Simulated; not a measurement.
```xyz
24
Lattice="7.2331 0.0000 0.0000 0.0000 0.0000 -7.2331 0.0000 7.2331 0.0000" Properties=species:S:1:pos:R:3 pbc="T T T"
Sr    0.0000    0.0000   -3.6165
Sr    3.6165    3.6165   -3.6165
Sr    3.6165    0.0000    0.0000
Sr    0.0000    3.6165    0.0000
S     3.6165    0.0000   -3.6165
S     0.0000    3.6165   -3.6165
S     0.0000    0.0000    0.0000
S     3.6165    3.6165    0.0000
O     6.3716    2.7551   -4.4780
O     2.7551    6.3716   -4.4780
O     2.7551    2.7551   -0.8615
O     6.3716    6.3716   -0.8615
O     6.3716    0.8615   -6.3716
O     2.7551    4.4780   -6.3716
O     2.7551    0.8615   -2.7551
O     6.3716    4.4780   -2.7551
O     4.4780    2.7551   -6.3716
O     0.8615    6.3716   -6.3716
O     0.8615    2.7551   -2.7551
O     4.4780    6.3716   -2.7551
O     4.4780    0.8615   -4.4780
O     0.8615    4.4780   -4.4780
O     0.8615    0.8615   -0.8615
O     4.4780    4.4780   -0.8615
```

Space group F-43m; a structure from a database of computed crystals, not necessarily the ambient phase; started from the database_216 prototype, which need not be the ambient phase.

Method: DFT PBE, scalar-relativistic, plane waves, PAW.

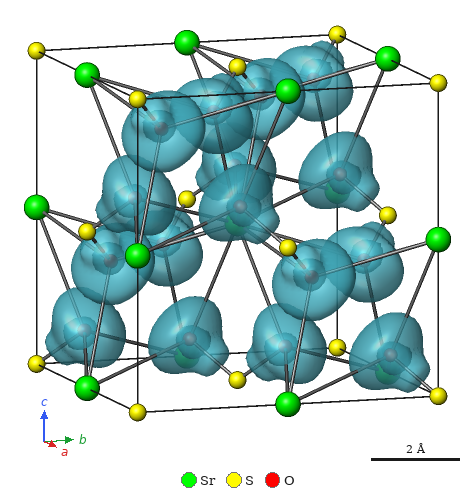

SrSO4. Isosurface of the electron localisation function at 0.7 (cyan), seen slightly off an axis. Core shells and regions of very low density are left out. Sticks mark near contacts.

Core electrons are frozen (PAW), and the valence fields are smoothed inside the atomic spheres.

### What do the ELF domains correspond to?

The surface consists of 16 regions on O in which the atom's valence shell and bonds are merged, counted in one cell of 24 atoms. Regions shared between cells count once.

Values along the shortest contacts:
S–O (1.49 Å): the ELF peaks at about 0.85 between the atoms, as expected for a polar covalent bond. Sr–O (3.01 Å): the ELF is about 0.05 at the midpoint; a closed-shell, largely ionic contact.

### Does the calculation make it a metal, or give it a gap?

It is gapped, with a Kohn–Sham gap of 3.9 eV on the k-point mesh (the band edges may lie off the mesh, which would make the gap smaller).

Cost: the PBE cell relaxation behind this (6 atoms in its input) took 25 s on one thread of Arm Neoverse V2, with a peak memory of 0.33 GiB. Launch command: `dft run input.yaml --threads 1 --pin off --max-ram 2560MiB --backend cpu --events-out ev --progress --plain --runs-dir out`. The host was shared with other jobs. The program was a development build.
